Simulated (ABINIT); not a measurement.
## Single-point calculation of TiSi

The run: single-point calculation of TiSi (Amm2, 2 atoms in the cell). Method and program: Kohn-Sham DFT of a periodic cell, RPBE, JTH PAW PBE v2.0, no spin polarisation (ABINIT 10.8.3).

The structure derives from a Materials Project entry.

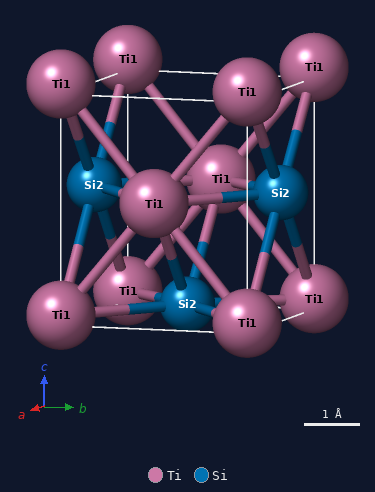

*The structure (ball-and-stick view of the cell 2 times as large as that of the calculation, set on its symmetry axes, seen slightly off an axis; atoms are numbered from 1 in the order of the input). An atom can appear more than once, as a periodic image.*

**Summary**

| quantity | value |
| --- | --- |
| outcome | converged |
| space group (tolerance 0.01 Å) | Amm2 (38) |
| electrons treated | 16 |
| free energy | −1703.6641 eV |
| Fermi energy | 9.380 eV |
| gap on the k-point mesh | none (metallic) |
| pressure | 2.86 GPa |
| largest force (length of the vector) | 0.048 eV/Å |
| hardware | 1 thread of AMD EPYC (Zen 5), 16 GiB of memory available, shared host |
| wall time | 38 s |
| peak memory | 0.12 GiB |

**Input**
```
# Pseudopotentials
pp_dirpath "./"
pseudos "Ti.GGA_PBE-JTH.xml, Si.GGA_PBE-JTH.xml"

# Structure
acell 3*1.0 Angstrom
rprim
     3.7989490000     0.0000000000     0.0000000000
     0.0000000000     1.8066970000     2.1394810000
     0.0000000000    -1.8066970000     2.1394810000
ntypat 2
znucl 22 14
natom 2
typat 1 2
xred
     0.0000000000     0.0448360000     0.0448360000
     0.5000000000     0.5566640000     0.5566640000
chkprim 0
chksymtnons 0
tolsym 1.0e-6

# Plane-wave basis
ecut 15.0
pawecutdg 49.5
pawxcdev 0

# k points
kptopt 1
ngkpt 7 10 10
nshiftk 1
shiftk 0.0 0.0 0.0

# Exchange and correlation
ixc 15

# Bands and occupations
nband 12
occopt 3
tsmear 0.1 eV

# SCF cycle
nstep 100
tolvrs 1.0e-9

# Output
iomode 3
prtwf 0
prtden 0
prteig 0
prtebands 0
enunit 2
```

Launch command:
```bash
abinit run.abi > log 2>&1
```

**Output**
```
.Version 10.8.3 of ABINIT
 Symmetries : space group Am m 2 (# 38); Bravais oC (1-face-center ortho.)
================================================================================
 Values of the parameters that define the memory need of the present run
     intxc =       0    ionmov =       0      iscf =      17    lmnmax =      18
     lnmax =       6     mgfft =      27  mpssoang =       3    mqgrid =    3001
     natom =       2  nloc_mem =       2    nspden =       1   nspinor =       1
    nsppol =       1      nsym =       4    n1xccc =       1    ntypat =       2
    occopt =       3   xclevel =       2
       mpw =         561          nfft =       10800          nkpt =         124
 PAW method is used; the additional fine FFT grid is defined by:
   mgfftf=        48    nfftf =     62208
================================================================================
================================================================================

--------------------------------------------------------------------------------
------------- Echo of variables that govern the present computation ------------
--------------------------------------------------------------------------------
 -outvars: echo values of preprocessed input variables --------
            acell      1.8897261259E+00  1.8897261259E+00  1.8897261259E+00 Bohr
              amu      4.78800000E+01  2.80855000E+01
          chkprim           0
      chksymtnons           0
             ecut      1.50000000E+01 Hartree
           enunit           2
                       outvar_i_n : Printing only first  50 k-points.
              ixc          15
                       outvar_i_n : Printing only first  50 k-points.
         kptrlatt        7    0    0      0   10    0      0    0   10
          kptrlen      5.02528122E+01
            natom           2
            nband          12
            ngfft          27      20      20
          ngfftdg          48      36      36
             nkpt         124
            nstep         100
             nsym           4
           ntypat           2
                       prtocc : prtvol=0, do not print more k-points.
           occopt           3
        pawecutdg      4.95000000E+01 Hartree
         pawxcdev           0
           prtden           0
        prtebands           0
           prteig           0
            prtwf           0
            rprim      3.7989490000E+00  0.0000000000E+00  0.0000000000E+00
                       0.0000000000E+00  1.8066970000E+00  2.1394810000E+00
                       0.0000000000E+00 -1.8066970000E+00  2.1394810000E+00
          spgroup          38
           tolsym      1.00000000E-06
           tolvrs      1.00000000E-09
           tsmear      3.67493222E-03 Hartree
            typat      1  2
           useylm           1
                       outvars : Printing only first  50 k-points.
           xangst      0.0000000000E+00  4.3249019713E-18  1.9185154023E-01
                       1.8994745000E+00  5.7164859302E-17  2.3819441028E+00
            xcart      0.0000000000E+00  8.1728802471E-18  3.6254686787E-01
                       3.5894865881E+00  1.0802592811E-16  4.5012220015E+00
             xred      0.0000000000E+00  4.4836000000E-02  4.4836000000E-02
                       5.0000000000E-01  5.5666400000E-01  5.5666400000E-01
            znucl       22.00000   14.00000

================================================================================

 chkinp: Checking input parameters for consistency.

================================================================================
== DATASET  1 ==================================================================

--- !DatasetInfo
iteration_state: {dtset: 1, }
dimensions: {natom: 2, nkpt: 124, mband: 12, nsppol: 1, nspinor: 1, nspden: 1, mpw: 561, }
cutoff_energies: {ecut:  15.0, pawecutdg:  49.5, }
electrons: {nelect:   1.60000000E+01, charge:   0.00000000E+00, occopt:   3.00000000E+00, tsmear:   3.67493222E-03, }
meta: {optdriver: 0, ionmov: 0, optcell: 0, iscf: 17, paral_kgb: 0, }
...

 Exchange-correlation functional for the present dataset will be:
  GGA: RPBE functional - ixc=15
  Hammer, L. B. Hansen, and J. K. Norskov, PRB 59, 7413 (1999)

 Real(R)+Recip(G) space primitive vectors, cartesian coordinates (Bohr,Bohr^-1):
 R(1)=  7.1789732  0.0000000  0.0000000  G(1)=  0.1392957  0.0000000  0.0000000
 R(2)=  0.0000000  3.4141625  4.0430331  G(2)=  0.0000000  0.1464488  0.1236695
 R(3)=  0.0000000 -3.4141625  4.0430331  G(3)=  0.0000000 -0.1464488  0.1236695
 Unit cell volume ucvol=  1.9819095E+02 bohr^3
 Angles (23,13,12)=  8.03592231E+01  9.00000000E+01  9.00000000E+01 degrees

 Coarse grid specifications (used for wave-functions):

 getcut: wavevector=  0.0000  0.0000  0.0000  ngfft=  27  20  20
         ecut(hartree)=     15.000   => boxcut(ratio)=   2.07730

 Fine grid specifications (used for densities):

 getcut: wavevector=  0.0000  0.0000  0.0000  ngfft=  48  36  36
         ecut(hartree)=     49.500   => boxcut(ratio)=   2.11111

--- Pseudopotential description ------------------------------------------------
- pspini: atom type   1  psp file is ./Ti.GGA_PBE-JTH.xml
 Pseudopotential format is: paw10
 basis_size (lnmax)=  6 (lmn_size= 18), orbitals=   0   0   1   1   2   2
 Spheres core radius: rc_sph= 2.30802695
 Shapefunction is BESSEL type: shapef(r,l)=aa(1,l)*jl(q(1,l)*r)+aa(2,l)*jl(q(2,l)*r)
 Radius for shape functions =  2.01037111
 Compensation charge density is not taken into account in XC energy/potential

- pspini: atom type   2  psp file is ./Si.GGA_PBE-JTH.xml
 Pseudopotential format is: paw10
 basis_size (lnmax)=  4 (lmn_size=  8), orbitals=   0   0   1   1
 Spheres core radius: rc_sph= 1.90944987
 Shapefunction is BESSEL type: shapef(r,l)=aa(1,l)*jl(q(1,l)*r)+aa(2,l)*jl(q(2,l)*r)
 Radius for shape functions =  1.60149249
 Compensation charge density is not taken into account in XC energy/potential

   4.83644973E+02                                ecore*ucvol(ha*bohr**3)
--------------------------------------------------------------------------------

================================================================================

--- !BeginCycle
iteration_state: {dtset: 1, }
solver: {iscf: 17, nstep: 100, nline: 4, wfoptalg: 10, }
tolerances: {tolvrs: 1.00E-09, }
...

     iter   Etot(hartree)      deltaE(h)  residm     nres2
 ETOT  1  -61.609812349612    -6.161E+01 6.907E+00 1.097E+01
 ETOT  2  -62.609148190270    -9.993E-01 2.759E-01 1.349E+00
 ETOT  3  -62.607360925893     1.787E-03 1.125E-01 2.346E-01
 ETOT  4  -62.608114658661    -7.537E-04 1.868E-02 2.064E-01
 ETOT  5  -62.607985186743     1.295E-04 1.423E-02 4.671E-03
 ETOT  6  -62.608263430707    -2.782E-04 5.921E-03 3.474E-03
 ETOT  7  -62.608378142151    -1.147E-04 5.257E-03 1.269E-03
 ETOT  8  -62.608430946032    -5.280E-05 3.025E-03 2.686E-04
 ETOT  9  -62.608463378773    -3.243E-05 4.542E-03 4.569E-05
 ETOT 10  -62.608479257429    -1.588E-05 3.566E-03 8.142E-05
 ETOT 11  -62.608488150531    -8.893E-06 1.265E-03 1.141E-05
 ETOT 12  -62.608493435262    -5.285E-06 2.211E-03 1.088E-05
 ETOT 13  -62.608496645173    -3.210E-06 5.781E-04 5.473E-06
 ETOT 14  -62.608498665415    -2.020E-06 5.786E-04 6.006E-07
 ETOT 15  -62.608499960531    -1.295E-06 1.370E-04 3.981E-06
 ETOT 16  -62.608500810368    -8.498E-07 1.244E-04 3.243E-07
 ETOT 17  -62.608501373452    -5.631E-07 4.170E-05 3.207E-06
 ETOT 18  -62.608501752677    -3.792E-07 2.877E-05 9.487E-07
 ETOT 19  -62.608502010476    -2.578E-07 4.218E-05 2.538E-06
 ETOT 20  -62.608502189684    -1.792E-07 3.411E-05 1.892E-06
 ETOT 21  -62.608502310862    -1.212E-07 4.119E-05 2.128E-06
 ETOT 22  -62.608502393971    -8.311E-08 4.058E-05 5.893E-07
 ETOT 23  -62.608502453361    -5.939E-08 3.855E-05 4.566E-07
 ETOT 24  -62.608502496190    -4.283E-08 4.807E-05 5.006E-07
 ETOT 25  -62.608502525716    -2.953E-08 3.484E-05 4.914E-07
 ETOT 26  -62.608502546545    -2.083E-08 5.709E-05 2.501E-07
 ETOT 27  -62.608502561394    -1.485E-08 3.035E-05 1.979E-07
 ETOT 28  -62.608502571999    -1.060E-08 6.694E-05 8.937E-08
 ETOT 29  -62.608502579600    -7.602E-09 2.598E-05 6.498E-08
 ETOT 30  -62.608502585112    -5.511E-09 7.674E-05 4.575E-08
 ETOT 31  -62.608502589068    -3.956E-09 2.177E-05 6.388E-08
 ETOT 32  -62.608502591930    -2.861E-09 8.618E-05 5.195E-08
 ETOT 33  -62.608502593962    -2.033E-09 1.768E-05 3.965E-08
 ETOT 34  -62.608502595441    -1.479E-09 9.238E-05 2.698E-08
 ETOT 35  -62.608502596514    -1.073E-09 1.426E-05 1.387E-08
 ETOT 36  -62.608502597289    -7.754E-10 8.964E-05 4.334E-09
 ETOT 37  -62.608502597851    -5.618E-10 1.156E-05 1.081E-09
 ETOT 38  -62.608502598258    -4.073E-10 4.364E-05 1.596E-10

 At SCF step   38       nres2   =  1.60E-10 < tolvrs=  1.00E-09 =>converged.

 Cartesian components of stress tensor (hartree/bohr^3)
  sigma(1 1)= -1.20257342E-04  sigma(3 2)=  0.00000000E+00
  sigma(2 2)= -1.14042242E-04  sigma(3 1)=  0.00000000E+00
  sigma(3 3)= -5.70107692E-05  sigma(2 1)=  0.00000000E+00

--- !ResultsGS
iteration_state: {dtset: 1, }
comment   : Summary of ground state results
lattice_vectors:
- [  7.1789732,   0.0000000,   0.0000000, ]
- [  0.0000000,   3.4141625,   4.0430331, ]
- [  0.0000000,  -3.4141625,   4.0430331, ]
lattice_lengths: [   7.17897,    5.29175,    5.29175, ]
lattice_angles: [ 80.359,  90.000,  90.000, ] # degrees, (23, 13, 12)
lattice_volume:   1.9819095E+02
convergence: {deltae: -4.073E-10, res2:  1.596E-10, residm:  4.364E-05, diffor: null, }
etotal    :  -6.26085026E+01
entropy   :   0.00000000E+00
fermie    :   3.44709333E-01
cartesian_stress_tensor: # hartree/bohr^3
- [ -1.20257342E-04,   0.00000000E+00,   0.00000000E+00, ]
- [  0.00000000E+00,  -1.14042242E-04,   0.00000000E+00, ]
- [  0.00000000E+00,   0.00000000E+00,  -5.70107692E-05, ]
pressure_GPa:   2.8569E+00
xred      :
- [  0.0000E+00,   4.4836E-02,   4.4836E-02, Ti]
- [  5.0000E-01,   5.5666E-01,   5.5666E-01, Si]
cartesian_forces: # hartree/bohr
- [ -0.00000000E+00,   3.19338961E-20,   9.39201048E-04, ]
- [ -0.00000000E+00,  -3.19338961E-20,  -9.39201048E-04, ]
force_length_stats: {min:   9.39201048E-04, max:   9.39201048E-04, mean:   9.39201048E-04, }
...

 Integrated electronic density in atomic spheres:
 ------------------------------------------------
 Atom  Sphere_radius  Integrated_density
    1        2.30803         10.28010051
    2        1.90945          1.51417165

================================================================================

 ----iterations are completed or convergence reached----

 Mean square residual over all n,k,spin=   30.867E-09; max=  43.645E-06
 reduced coordinates (array xred) for    2 atoms
       0.000000000000      0.044836000000      0.044836000000
       0.500000000000      0.556664000000      0.556664000000
 rms dE/dt=  3.1005E-03; max dE/dt=  3.8253E-03; dE/dt below (all hartree)
    1       0.000000000000     -0.003769165807     -0.003769165807
    2       0.000000000000      0.003825276118      0.003825276118

 cartesian coordinates (angstrom) at end:
    1      0.00000000000000     0.00000000000000     0.19185154023200
    2      1.89947450000000     0.00000000000000     2.38194410276800

 cartesian forces (hartree/bohr) at end:
    1     -0.00000000000000     0.00000000000000     0.00093920104773
    2     -0.00000000000000    -0.00000000000000    -0.00093920104773
 frms,max,avg= 5.4224798E-04 9.3920105E-04   0.000E+00  0.000E+00 -6.939E-06 h/b

 cartesian forces (eV/Angstrom) at end:
    1     -0.00000000000000     0.00000000000000     0.04829565968305
    2     -0.00000000000000    -0.00000000000000    -0.04829565968305
 frms,max,avg= 2.7883512E-02 4.8295660E-02   0.000E+00  0.000E+00 -3.568E-04 e/A
 length scales=  1.889726125908  1.889726125908  1.889726125908 bohr
              =  1.000000000000  1.000000000000  1.000000000000 angstroms
 Fermi (or HOMO) energy (hartree) =   0.34471   Average Vxc (hartree)=  -0.42012
 Eigenvalues (hartree) for nkpt= 124  k points:
 kpt#   1, nband= 12, wtk=  0.00143, kpt=  0.0000  0.0000  0.0000 (reduced coord)
  -1.74246   -0.87311   -0.85838   -0.85434   -0.08434    0.25854    0.28518    0.30588
   0.40595    0.43304    0.45035    0.53401
      occupation numbers for kpt#   1
   2.00000    2.00000    2.00000    2.00000    2.00000    2.00000    2.00000    1.99995
   0.00000    0.00000    0.00000    0.00000
 prteigrs : prtvol=0 or 1, do not print more k-points.

 Fermi (or HOMO) energy (eV) =   9.38002   Average Vxc (eV)= -11.43198
 Eigenvalues (   eV  ) for nkpt= 124  k points:
 kpt#   1, nband= 12, wtk=  0.00143, kpt=  0.0000  0.0000  0.0000 (reduced coord)
 -47.41470  -23.75865  -23.35762  -23.24787   -2.29510    7.03511    7.76001    8.32334
  11.04654   11.78366   12.25475   14.53106
 prteigrs : prtvol=0 or 1, do not print more k-points.

--- !EnergyTerms
iteration_state     : {dtset: 1, }
comment             : Components of total free energy in Hartree
kinetic             :  9.38572317113113E+00
hartree             :  1.43790793100279E+01
xc                  : -5.68068856081084E+00
Ewald energy        : -4.49942790689874E+01
psp_core            :  2.44029797706507E+00
local_psp           : -3.98080554255054E+01
PAW spherical_terms :  1.67081807007442E+00
internal            : -6.26071045270050E+01
'-kT*entropy'       : -1.39926911958021E-03
total_energy        : -6.26085037961246E+01
total_energy_eV     : -1.70366417907931E+03
...

--- !EnergyTermsDC
iteration_state     : {dtset: 1, }
comment             : '"Double-counting" decomposition of free energy'
band_energy         : -7.07756696482389E+00
Ewald energy        : -4.49942790689874E+01
psp_core            :  2.44029797706507E+00
xc_dc               : -1.46871431047270E+01
PAW spherical_terms :  1.71158783233465E+00
internal            : -6.26071033291385E+01
'-kT*entropy'       : -1.39926911958021E-03
total_energy_dc     : -6.26085025982581E+01
total_energy_dc_eV  : -1.70366414648371E+03
...

--- !EnergyTermsWithPAWCore
iteration_state     : {dtset: 1, }
comment             : 'Components of total free energy, including PAW core contributions'
Total energy        : -1.14415727127744E+03
Total energy DC     : -1.14415727007957E+03
Total energy (eV)   : -3.11341054348780E+04
Total energy DC (eV): -3.11341054022823E+04
...

 Cartesian components of stress tensor (hartree/bohr^3)
  sigma(1 1)= -1.20257342E-04  sigma(3 2)=  0.00000000E+00
  sigma(2 2)= -1.14042242E-04  sigma(3 1)=  0.00000000E+00
  sigma(3 3)= -5.70107692E-05  sigma(2 1)=  0.00000000E+00

-Cartesian components of stress tensor (GPa)         [Pressure=  2.8569E+00 GPa]
- sigma(1 1)= -3.53809316E+00  sigma(3 2)=  0.00000000E+00
- sigma(2 2)= -3.35523861E+00  sigma(3 1)=  0.00000000E+00
- sigma(3 3)= -1.67731474E+00  sigma(2 1)=  0.00000000E+00

== END DATASET(S) ==============================================================
================================================================================

 -outvars: echo values of variables after computation  --------
            acell      1.8897261259E+00  1.8897261259E+00  1.8897261259E+00 Bohr
           etotal     -6.2608502598E+01
            fcart     -0.0000000000E+00  3.1933896081E-20  9.3920104773E-04
                      -0.0000000000E+00 -3.1933896081E-20 -9.3920104773E-04
            rprim      3.7989490000E+00  0.0000000000E+00  0.0000000000E+00
                       0.0000000000E+00  1.8066970000E+00  2.1394810000E+00
                       0.0000000000E+00 -1.8066970000E+00  2.1394810000E+00
           strten     -1.2025734228E-04 -1.1404224240E-04 -5.7010769187E-05
                       0.0000000000E+00  0.0000000000E+00  0.0000000000E+00
           xangst      0.0000000000E+00  4.3249019713E-18  1.9185154023E-01
                       1.8994745000E+00  5.7164859302E-17  2.3819441028E+00
             xred      0.0000000000E+00  4.4836000000E-02  4.4836000000E-02
                       5.0000000000E-01  5.5666400000E-01  5.5666400000E-01
 Calculation completed.
```
